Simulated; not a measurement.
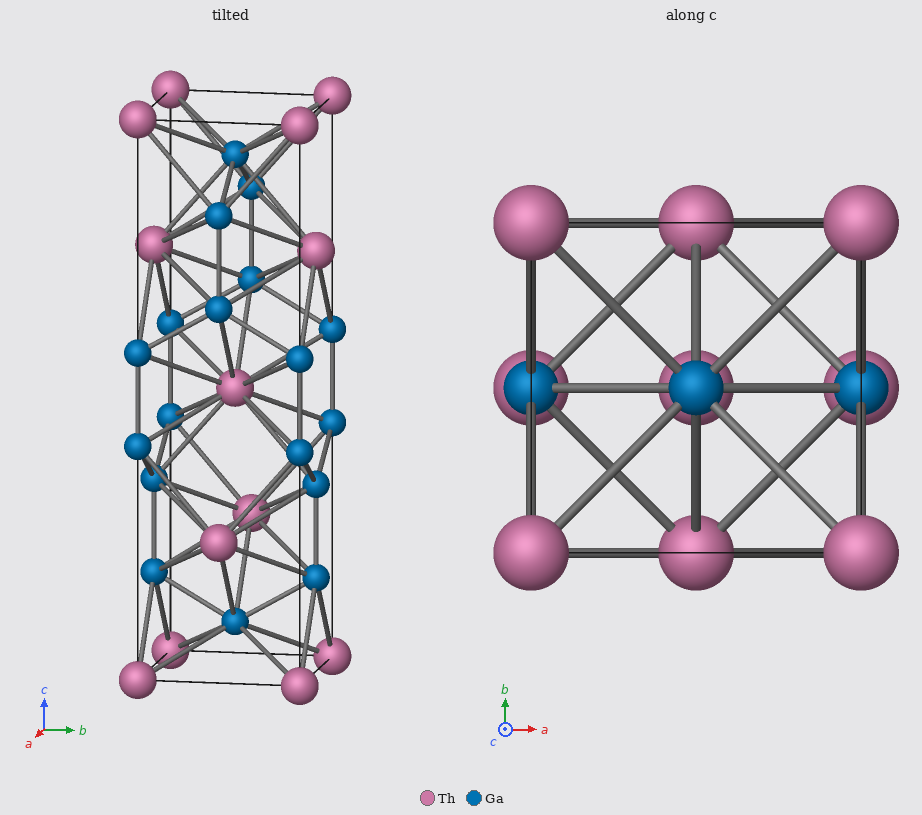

This ball-and-stick model is shown slightly off an axis and along the c axis. The frame is the conventional unit cell; atoms at its boundary are shown with their periodic copies.

ThGa2, space group I4_1/amd (No. 141), a = 4.271 Å, b = 4.271 Å, c = 14.745 Å, α = 90.00°, β = 90.00°, γ = 90.00°. The cell started as a structure as deposited in the Crystallography Open Database. Earlier steps of the study may have refined or changed the cell and positions. An electronic-structure calculation with the program was run on it.

This one geometry was computed with an electronic-structure code (DFT, plane waves, PAW) at five levels of theory: PBE with spin-orbit coupling, PBE, r2SCAN, LDA and PBEsol.

Which level gives the highest pressure at this volume, and what does that say about its equilibrium volume?

Answer. Highest: PBE with spin-orbit coupling (-0.2 GPa) and PBE (0.0 GPa), which points to the largest equilibrium volume. Lowest, with the smallest volume: LDA (-6.1 GPa). Levels within 0.5 GPa of each other can't be told apart.

How does the band gap change with the level of theory?

Answer. All levels give a metal.

Collect the results in a table.

Answer.
| level | cutoff (eV) | k-mesh of the run's cell | gap (eV) | pressure (GPa) |
| --- | --- | --- | --- | --- |
| PBE with spin-orbit coupling | 420 | 10×10×10 | metal | -0.2 |
| PBE | 420 | 10×10×10 | metal | 0.0 |
| r2SCAN | 500 | 10×10×10 | metal | -1.1 |
| LDA | 420 | 10×10×10 | metal | -6.1 |
| PBEsol | 420 | 10×10×10 | metal | -3.7 |

Gaps are taken on the k-mesh or band path of each run.

Wall-clock times with 6 atoms in the input: PBEsol single point, 14 s; LDA single point, 14 s; r2SCAN single point, 37 s; PBE single point, 82 s; PBE single point with spin-orbit coupling, 2.6 min. They ran on 4 threads of Arm Neoverse V1. Launch command: `dft run input.yaml --threads 4 --pin off --max-ram 8192MiB --backend cpu --events-out ev --progress --plain --runs-dir out`. This isn't a like-for-like benchmark. The hosts were shared, so the times are rough. The program was a development build.
